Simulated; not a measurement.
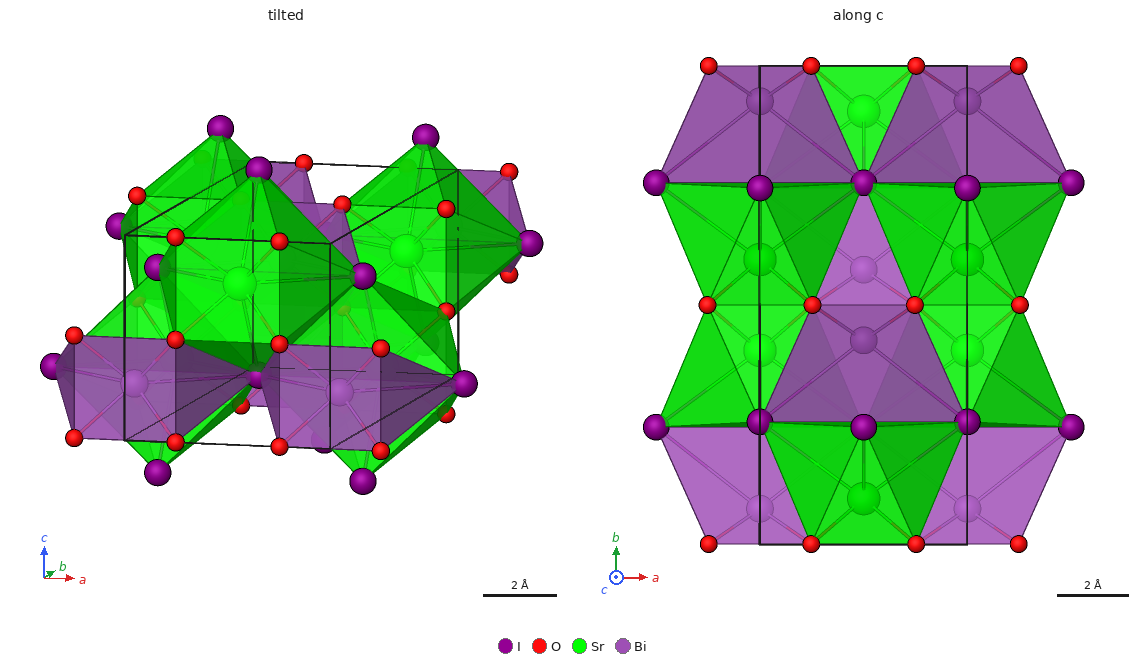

This polyhedral model is shown slightly off an axis and along the c axis. One conventional unit cell is outlined, and atoms on its boundary appear in each equivalent place. Some atoms of the next cells are drawn as well. Cell: a = 5.85 Å, b = 13.48 Å, c = 5.71 Å, α = 90.00°, β = 90.00°, γ = 90.00°.

The geometry is that of a structure as deposited in the Crystallography Open Database, scaled to 98.7 % of the listed volume, without relaxation. A calculation with the program used it as input.

Question: What is this?

Answer: Chemical formula SrBiIO2. The symmetry is that of Cmcm (No. 63), on a base-centred orthorhombic lattice. Counting shared atoms by their share gives 4 Sr, 4 Bi, 4 I, 8 O, or 20 atoms.

Electronic-structure method: DFT, PAW plane waves, PBE. Parameters: a cutoff energy of 420 eV, k-points about 0.23 Å⁻¹ apart, Gaussian smearing of 0.013 eV, no spin polarisation.

Question: Metal or not?

Answer: A semiconductor at this level, with a gap of 2.85 eV on the k-mesh.

Question: State the Bader charges by element.

Answer: Sr +1.55 e; Bi +1.67 e; I -0.73 e; O -1.25 e.

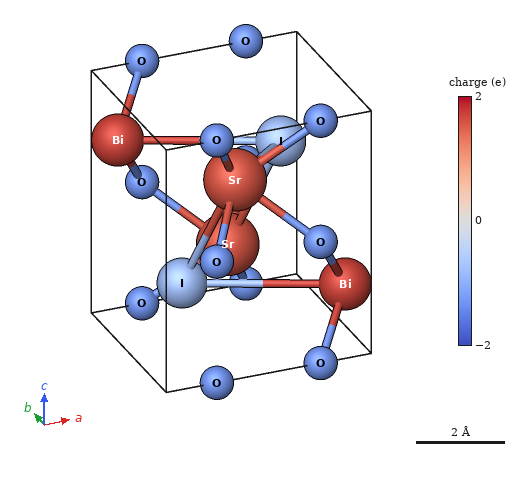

The atoms coloured by those charges. The run's cell of 10 atoms is drawn, so axes and origin can differ from the first picture.

Question: Are forces and stress small enough to call this relaxed?

Answer: No. The largest force is 1.05 eV/Å, on O. The pressure is 2.7 GPa, so the cell would expand. The stress isn't hydrostatic: its largest component is 3.8 GPa in size.

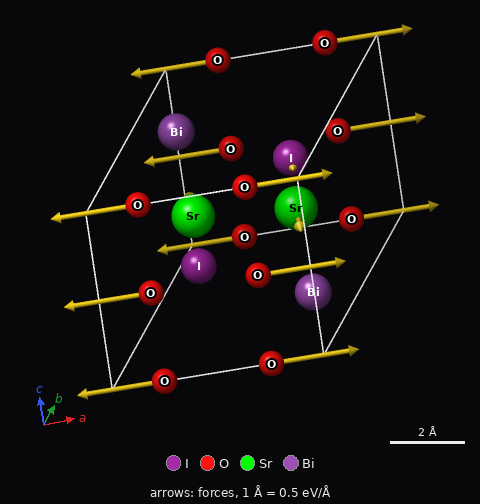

The forces as arrows. The run's cell of 10 atoms is drawn, so axes and origin can differ from the first picture.

Run time: the run behind this (10 atoms in its input) needed 1.8 min of wall time on one thread (processor not recorded). Command: `dft run input.yaml --threads 1 --pin off --max-ram 2560MiB --backend cpu --events-out ev --progress --plain --runs-dir out`. The program was a development build.
